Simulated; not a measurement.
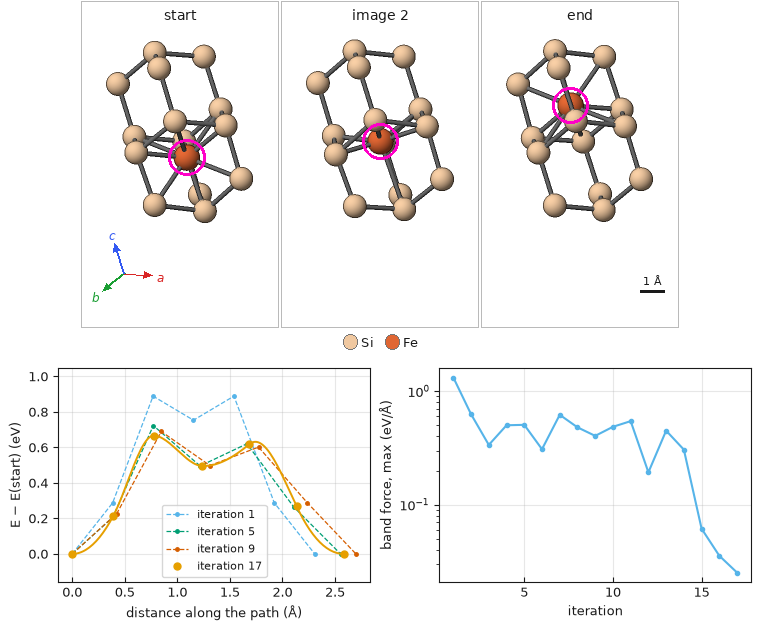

NEB run on a defect cell of composition FeSi32 (cell charge +1) (33 atoms in the cell). Images are numbered from 0 (start) to 6 (end). The plot follows the band through its iterations. Style: ball-and-stick. Shown: the atoms within 4.2 Å of the middle of the path, from a free direction. The moving atom is ringed, with any periodic copies. Bonds to atoms that aren't drawn are left out.

Theory: DFT PBEsol, scalar-relativistic, plane waves, PAW. Set-up: plane-wave cutoff 420 eV; k-point mesh 2 × 2 × 2; Gaussian smearing 0.02 eV; spin collinear; 5 movable images; climbing image.

How did the profile develop, and is the result final?

The run is converged, with reservations. The band converged in 17 iterations. The largest component of the band force went from 1.3 to 0.025 eV/Å. The climbing image converged on the top of the path. Its curvatures weren't checked. The first iteration put the highest image at 0.89 eV. The barrier is about 0.67 eV in both directions, with image 2 at the top; the ends have the same energy. The profile has 2 maxima (images 2, 4) with a dip at image 3 (+0.50 eV), so the process runs in steps.

Limits of the set-up: the cell is charged, on a uniform background, and energies carry no finite-size correction.

The run took 16 min on 8 threads of Intel(R) Xeon(R) Platinum 8259CL CPU @ 2.50GHz (Skylake/Cascade Lake), on a shared host, peak memory 4.2 GiB.
